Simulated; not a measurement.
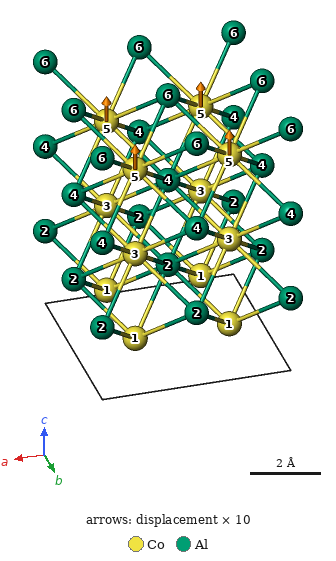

This is a constrained relaxation of a slab of composition AlCo (cut from the Pm-3m phase). The starting structure is drawn; orange arrows show the displacements, 10 times their true length.

The picture is a ball-and-stick view of the 2 × 2 repeat of the cell, outlined in the plane, without the vacuum, seen from a free direction.

Case: clean slab, lower half held. The slab is the (1 0 0) face of AlCo. 3 atoms are held fixed.

Computed with DFT PBEsol, scalar-relativistic, plane waves, PAW. Set-up: plane-wave cutoff 420 eV; k-point mesh 10 × 10 × 1; occupations gaussian; smearing width 0.1 eV; no spin polarisation; dipole correction; atoms relaxed in a fixed cell; force threshold 0.03 eV/Å; at most 70 steps.

Q: What happened in the run?

A: Over 3 geometry steps the energy falls by 27.6 meV per cell of the calculation. The largest force component left free by the constraints goes from 0.65 to 0.0023 eV/Å. Co5 moves most: 0.084 Å along the normal (+c). Largest moves by element: Co 0.084 Å, Al 0.004 Å. The cell doesn't change. Some distances before and after: Co5–Al6 2.444 → 2.395 Å, Al4–Co5 2.444 → 2.493 Å. Among the angles between lasting bonds that change: Co5–Al6–Co5 109.5° → 112.9°.

Limits of the set-up: an element that often carries a moment was run without spin polarisation.

Cost: a run of the PBEsol relaxation behind this (6 atoms in its input) took 58 s of wall time on 2 threads of Intel Xeon at 2.7 GHz, with a peak memory of 0.5 GiB. The command was `dft run input.yaml --threads 2 --pin off --max-ram 5120MiB --backend cpu --events-out ev --progress --plain --runs-dir out`. The host was shared, so the time is rough. The program was a development build.
